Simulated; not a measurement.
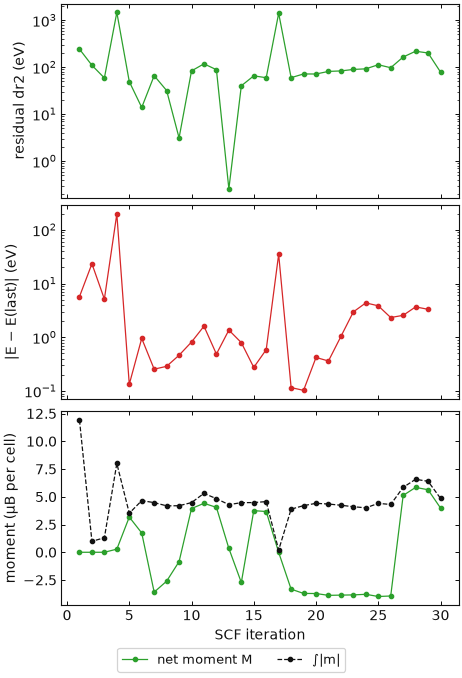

The plot shows the SCF iterations of a calculation: density residual dr2, distance of the Harris–Foulkes energy from its last value, magnetic moments. dr2 is the charge part; the magnetisation has a residual of its own.

Program: an electronic-structure code.

```
crystal:
  lattice:
    - [6.38, 3.19, 3.19]
    - [3.19, 6.38, 3.19]
    - [3.19, 3.19, 6.38]
  atoms:
    - { symbol: Pr, position: [0.0, 0.0, 0.0], spin: 2.0 }
    - { symbol: Pr, position: [0.5, 0.5, 0.5], spin: -2.0 }
    - { symbol: Sb, position: [0.25, 0.25, 0.25] }
    - { symbol: Sb, position: [0.75, 0.75, 0.75] }
  symmetry: { detect: false, time_reversal: true }
magnetization:
  spin_polarized: true
hamiltonian:
  xc: lda
  pseudopotentials: { kind: paw }
basis:
  ecutwfc: 420
kpoints:
  mp_grid: { grid: [7, 7, 7] }
scf:
  occupations: { method: gaussian, width: 0.1 }
  lower_state_search: "off"
output:
  forces: true
  stress: true
  write_density: true
  write_potential: true
  elf: true
  volumetric_format: npy
```

Command:
```bash
dft run input.yaml --threads 2 --pin off --max-ram 5120MiB --backend cpu --events-out ev --progress --plain --runs-dir out
```

> Was self-consistency reached?

It did not finish: the time limit cut it off after 30 iterations. After 4 sharp jumps up on the way, the residual stalls around 90 from about step 18 on. The program keeps the magnetisation out of the quasi-Newton mixer until iteration 16 and then restarts the mixer with it. From the first spectrum the program read the system as a metal and chose the Kerker preconditioner.

> What is the residual at the start and at the end?

It starts near 240 and ends near 80 eV.

> What happens to the magnetisation?

The net moment doesn't settle. Over the last points it still swings between −4.0 and 5.8 μB per cell.

Cost: the run behind this (4 atoms in its input) was stopped at its time limit after 15 min of wall time on 2 threads of Arm Neoverse N1, with a peak memory of 1.3 GiB. The host was shared, and the program was a development build.
